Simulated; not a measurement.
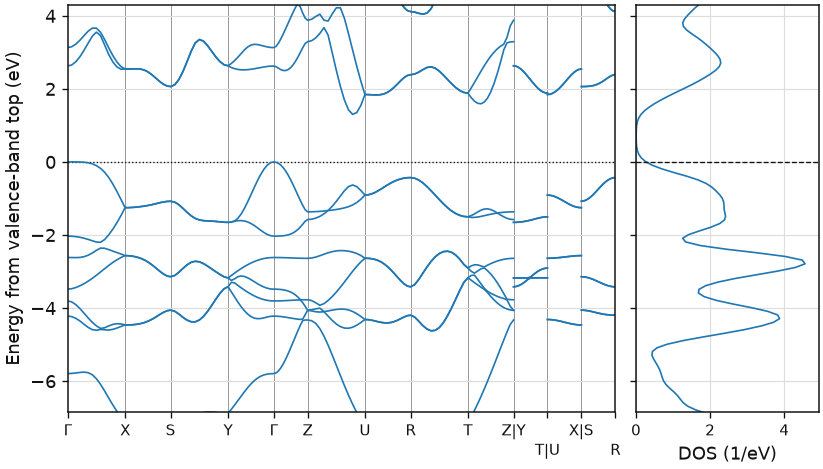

Band structure and density of states. Energies are counted from the top of the valence band. The DOS curve is built from the levels of the k mesh with Gaussians 0.55 eV wide, which also blur the band edges; ripples of that width can come from the mesh.

### What lattice type does the k path imply?

A primitive orthorhombic lattice: the path Γ–X–S–Y–Γ–Z–U–R–T–Z|Y–T|U–X|S–R runs through the special points of its Brillouin zone.

System: SnO, space group Pmn2_1, 4 atoms in the cell.

Space group Pmn2_1 (No. 31). a = 3.355 Å, b = 5.674 Å, c = 4.222 Å, α = 90.00°, β = 90.00°, γ = 90.00°
| atom | site | symmetry | x | y | z |
| --- | --- | --- | --- | --- | --- |
| Sn | 2a | m.. | 0.5000 | 0.7681 | 0.0131 |
| O | 2a | m.. | 0.5000 | 0.1087 | 0.2369 |

PBEsol, built-in PAW, no spin polarisation, no spin-orbit coupling, 8×5×6 k mesh, 420 eV cutoff, Fermi-Dirac smearing of 0.05 eV.

### Metal, semiconductor or insulator, and what is the gap?

The material is gapped. The gap along this path is 1.30 eV and indirect, from the valence-band top at Γ to the conduction-band bottom between Z and U; the smallest direct gap is 1.93 eV, between Z and U.

### How many bands meet at the valence-band top?

The top valence level at Γ is a single band, not degenerate (spin aside).

### What are the direct gaps at Y, U and S?

The direct gaps are 4.29 eV at Y, 2.75 eV at U and 3.14 eV at S.

The PAW data sets were made with another functional. LDA, GGA and most meta-GGA functionals understate gaps. The cell is at −3 GPa in this functional. The usual form of SnO is litharge (tetragonal). In reduced coordinates of the cell that was run, X is (−0.5, 0, 0), S is (−0.5, 0, −0.5), Y is (0, 0, −0.5), Z is (0, −0.5, 0), U is (−0.5, −0.5, 0), R is (−0.5, −0.5, −0.5) and T is (0, −0.5, −0.5).

Cost: the PBEsol band structure behind this (4 atoms in its input) took 22 s of wall time on 2 threads of Arm Neoverse V2, with a peak memory of 0.44 GiB. Launch command: `dft run input.yaml --threads 2 --pin off --max-ram 5632MiB --backend cpu --events-out ev --progress --plain --runs-dir out`. The host was shared, so the time is rough. The program was a development build.
